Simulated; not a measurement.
A structure file:

```
CELL_PARAMETERS angstrom
2.91860 0.00000 0.00000
-1.45930 2.52758 0.00000
0.00000 0.00000 2.87203
ATOMIC_POSITIONS crystal
Ta 0.33333 0.66667 0.50000
N 0.00000 0.00000 0.00000
```

**What crystal do these data define?**

The structure is one of TaN. It belongs to space group P-6m2 (No. 187) and has a primitive hexagonal lattice. This arrangement goes by the name tungsten carbide (WC) type. With Z = 1, the cell contains 1 Ta, 1 N. Each Ta atom is coordinated by eight Ta and six N (2.87 to 2.92 Å to Ta, 2.21 Å to N). N is linked to six Ta in a trigonal prismatic arrangement at 2.21 Å. The bonds build a three-dimensional framework.

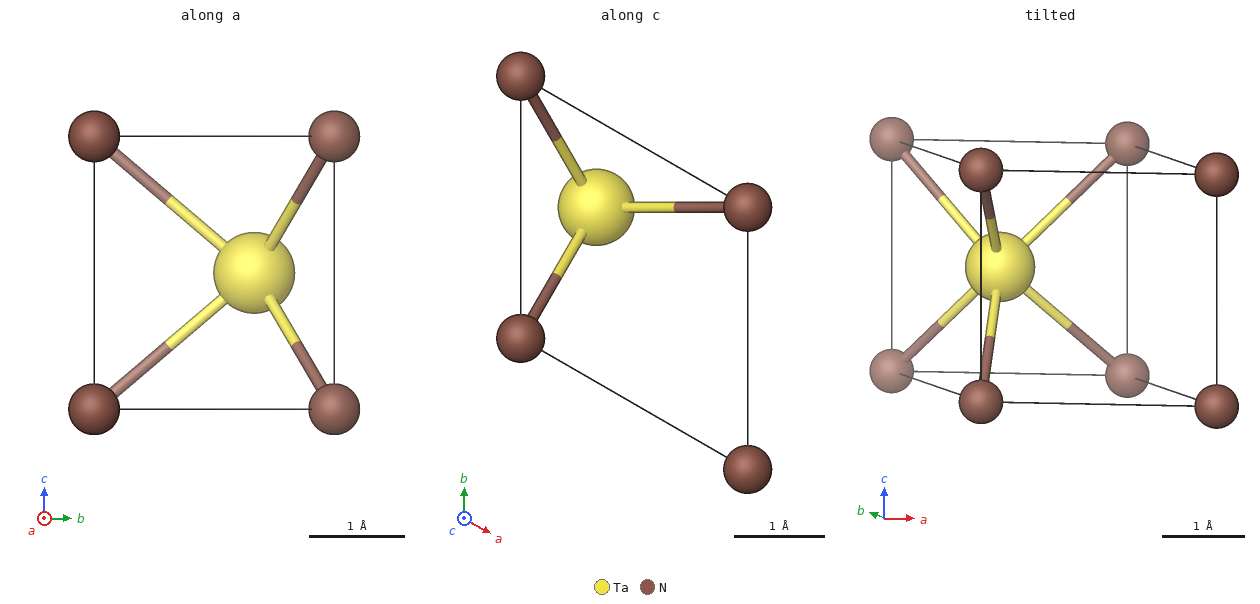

Ball-and-stick representation of a periodic structure, projected along the a axis, along the c axis and slightly off an axis. The frame is the conventional unit cell; atoms at its boundary are shown with their periodic copies.

Its origin is a structure based on an entry of the Crystallography Open Database. It was relaxed at fixed volume with DFT PBE, scalar-relativistic, plane waves, PAW.

At this level of theory the run's own cell isn't at rest (compressed, at 11 GPa), so its distances can differ from those at equilibrium, the more so the softer the solid.

A run of the PBE fixed-volume relaxation behind this (2 atoms in its input) needed 95 s on one thread of Arm Neoverse V1, with a peak memory of 0.53 GiB. Command: `dft run input.yaml --threads 1 --pin off --max-ram 2560MiB --backend cpu --events-out ev --progress --plain --runs-dir out`. The host was shared, so the time is rough. The program was a development build.
